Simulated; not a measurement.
The input:

```yaml
crystal:
  lattice:
    - [2.7058, 0.0, 0.0]
    - [-1.3529, 2.3432915376, 0.0]
    - [0.0, 0.0, 4.2819]
  atoms:
    - { symbol: Ru, position: [0.6666666667, 0.3333333333, 0.75] }
    - { symbol: Ru, position: [0.3333333333, 0.6666666667, 0.25] }
hamiltonian:
  xc: pbe
  pseudopotentials: { kind: paw }
kpoints:
  mp_grid: { grid: [11, 11, 6] }
  band_path:
    path:
      - [[0.0, 0.0, 0.0], [0.5, 0.0, 0.0], [0.3333333333, 0.3333333333, 0.0], [0.0, 0.0, 0.0], [0.0, 0.0, 0.5], [0.5, 0.0, 0.5], [0.3333333333, 0.3333333333, 0.5], [0.0, 0.0, 0.5]]
      - [[0.5, 0.0, 0.5], [0.5, 0.0, 0.0]]
      - [[0.3333333333, 0.3333333333, 0.0], [0.3333333333, 0.3333333333, 0.5]]
    npoints: 14
scf:
  occupations: { method: fermi_dirac, width: 0.05 }
  n_extra_bands: 6
output:
  forces: true
  stress: true
  eigenvalues: true
  fatbands: false
  write_density: true
  write_potential: true
  elf: true
  volumetric_format: npy
```

System: hcp Ru, space group P6_3/mmc (No. 194), 2 atoms in the cell.

Method: PBE, built-in PAW, no spin polarisation, no spin-orbit coupling, 11×11×6 k mesh, 420 eV cutoff, Fermi-Dirac smearing of 0.05 eV.

Predict the main features of the band structure. The path is Γ–M–K–Γ–A–L–H–A|L–M|K–H.

A metal: 4 bands cross the Fermi level along this path. Bands cross the Fermi level on Γ–M, K–Γ, Γ–A, A–L, L–H, L–M and K–H, and not on M–K and H–A. At A the nearest levels lie 2.65 eV below and 0.61 eV above the Fermi level.

The cell is at 5 GPa in this functional.

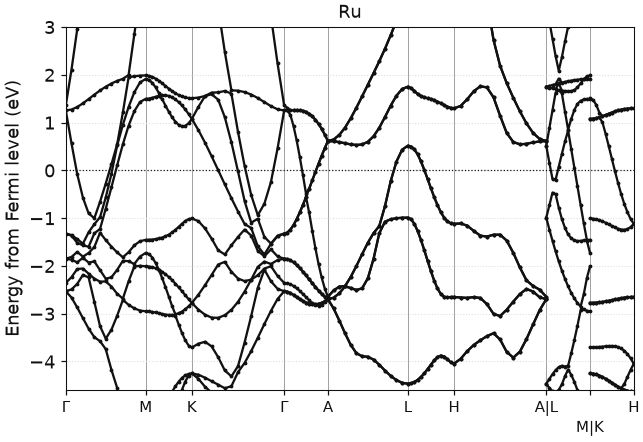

Band structure. Energies are counted from the Fermi level.

Timing: the PBE band structure behind this (2 atoms in its input) took 3.4 s on 2 threads of Intel Xeon at 2.5 GHz (Skylake/Cascade Lake), with a peak memory of 0.35 GiB. Launch command: `dft run input.yaml --threads 2 --pin off --max-ram 5632MiB --backend cpu --events-out ev --progress --plain --runs-dir out`. The host was shared, and the program was a development build.
